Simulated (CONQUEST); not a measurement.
**MoTe$_{2}$: 7 runs along one coordinate**

System: MoTe$_{2}$ (12 atoms in the cell).
Method: Kohn-Sham DFT of a periodic cell, PBEsol, PseudoDojo NC PBEsol, no spin polarisation (CONQUEST 1.3).

The 7 runs differ only in the geometry, by an even scaling of the cell at fixed fractional positions. The structure derives from an entry of the Crystallography Open Database.

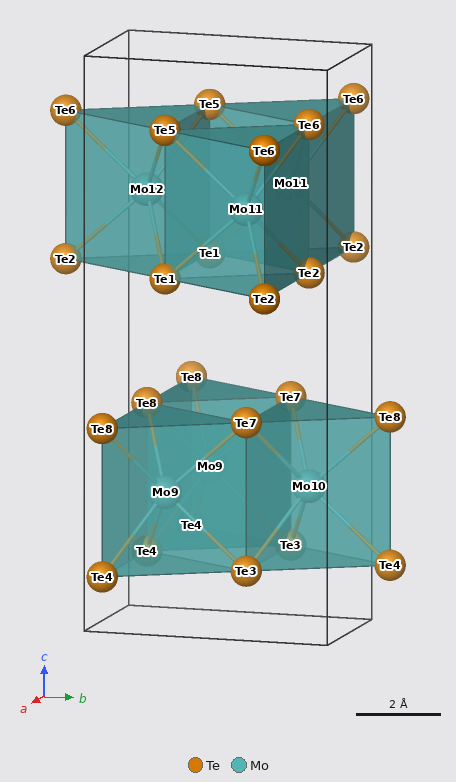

Figure 1. The structure of run 4 (polyhedral view of the cell of the calculation, seen slightly off an axis; polyhedra are completed across the faces of the cell; atoms are numbered from 1 in the order of the input).

## Input of run 4
```
IO.Title Te2Mo
IO.Coordinates coords.dat
IO.FractionalAtomicCoords T
IO.Iprint 2
IO.Iprint_init 1
General.NumberOfSpecies 2
General.PseudopotentialType hamann
AtomMove.TypeOfRun static
AtomMove.FullStress T
Grid.PointsAlongX 36
Grid.PointsAlongY 60
Grid.PointsAlongZ 144
DM.SolutionMethod diagon
Diag.MPMesh T
Diag.GammaCentred T
Diag.MPMeshX 4
Diag.MPMeshY 3
Diag.MPMeshZ 1
Diag.kT 0.00183747
minE.SCTolerance 1e-6
SC.MaxIters 100
IO.AtomChargeOutput T
SC.KerkerPreCondition T
SC.KerkerFactor 0.3
SC.LinearMixingFactor 0.3
%block ChemicalSpeciesLabel
1 127.600 Te
2 95.940 Mo
%endblock
```

Command:
```bash
Conquest
```

Lattice vectors (Å) and fractional positions of run 4:
```
   3.518200    0.000000    0.000000
   0.000000    6.093701    0.000000
   0.000000    0.000000   13.973600
Te  0.000000  0.333333  0.621000
Te  0.500000  0.833333  0.621000
Te  0.000000  0.666667  0.121000
Te  0.500000  0.166667  0.121000
Te  0.000000  0.333333  0.879000
Te  0.500000  0.833333  0.879000
Te  0.000000  0.666667  0.379000
Te  0.500000  0.166667  0.379000
Mo  0.000000  0.333333  0.250000
Mo  0.500000  0.833333  0.250000
Mo  0.000000  0.666667  0.750000
Mo  0.500000  0.166667  0.750000
```

Run 5 has the same physical settings and fractional positions; its lattice vectors (Å) are:
```
   3.541500    0.000000    0.000000
   0.000000    6.134058    0.000000
   0.000000    0.000000   14.066143
```

## Results, with one run withheld

```tsv
run	volume per atom (Å³)	free energy per atom, from the lowest run given (meV)	pressure (GPa)	gap on the mesh (eV)
1	23.467	51.20	9.72	0.75
2	23.966	25.72	6.64	0.77
3	24.466	9.07	4.01	0.78
4	24.965	0.00	1.79	0.80
5	25.464	?	?	?
6	25.963	2.66	−2.49	0.82
7	26.463	13.03	−4.07	0.83
```

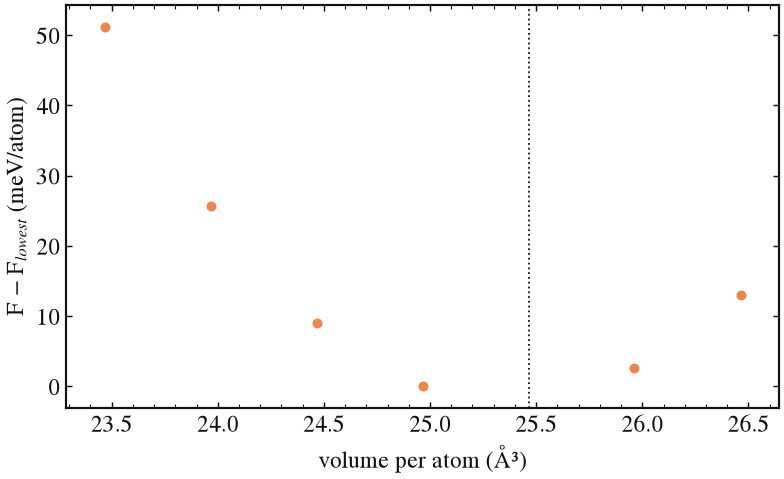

Figure 2. Free energy per atom of the runs given; the dotted line marks run 5.

Estimate the energy of run 5 from the others.

A cubic polynomial in V^(−2/3) (the Birch–Murnaghan form), fitted to the 6 runs given, misses them by at most 0.08 meV per atom. With x = V^(−2/3) − 0.11745 Å⁻², it reads F = 1.5286 + 4476.1 x + 1.4147e+06 x² − 1.1014e+05 x³ (meV per atom). At run 5 it gives −1.85 meV per atom, and the run itself gives −2.01. The slope of the fit gives a pressure −dF/dV of −0.46 GPa there, and the run prints −0.48 GPa. The fit has its minimum at 25.354 Å³ per atom, where V d²F/dV² gives 107 GPa. Cell shape and fractional positions are held, so this is the stiffness under even scaling; the relaxed bulk modulus wasn't computed and can be far lower in a crystal of layers, chains or molecules like this one. The gap on the mesh goes, without turning, from 0.75 eV in run 1 to 0.83 eV in run 7; run 5 has 0.81 eV. These are gaps of this functional on this mesh, which can miss the band edges; they aren't the measured gap.

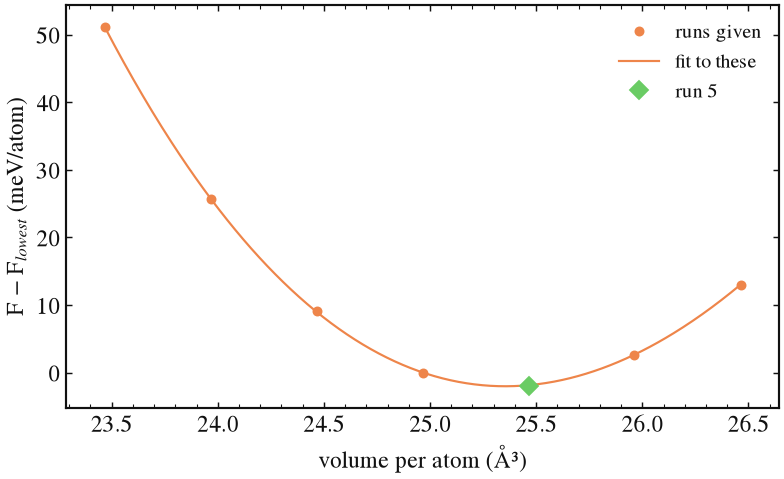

Figure 3. The fit and the withheld run.

## Some lines of the output (run 5)
```
[...]
          DFT Total Energy                 :     -1118.496600478948722 Ha
          Free Energy (E-TS)               :     -1118.496616779942769 Ha
          DFT Total Energy                 :     -1118.496609386679211 Ha
          Free Energy (E-TS)               :     -1118.496616366420312 Ha
          DFT Total Energy                 :     -1118.496609772548481 Ha
          Free Energy (E-TS)               :     -1118.496614909973687 Ha
          DFT Total Energy                 :     -1118.496611141240464 Ha
          Free Energy (E-TS)               :     -1118.496614890429555 Ha
          DFT Total Energy                 :     -1118.496611256623055 Ha
          Free Energy (E-TS)               :     -1118.496614946059026 Ha
          DFT Total Energy                 :     -1118.496611353418984 Ha
      | Free Energy as E-TS      =     -1118.496614946059026 Ha
      |* DFT total energy        =     -1118.496611353418984 Ha
    force: Average pressure:     -0.48061282 GPa
```

Notes: With a small basis of atomic orbitals these values can differ much from converged plane-wave results.

Time and hardware: 7 timed runs behind this (PBEsol equation of state) took 1.9 to 2.3 min of wall time each (median 1.9 min), on one thread of Intel Xeon 6975P-C (Granite Rapids). The hosts were shared with other jobs, which can slow a run.
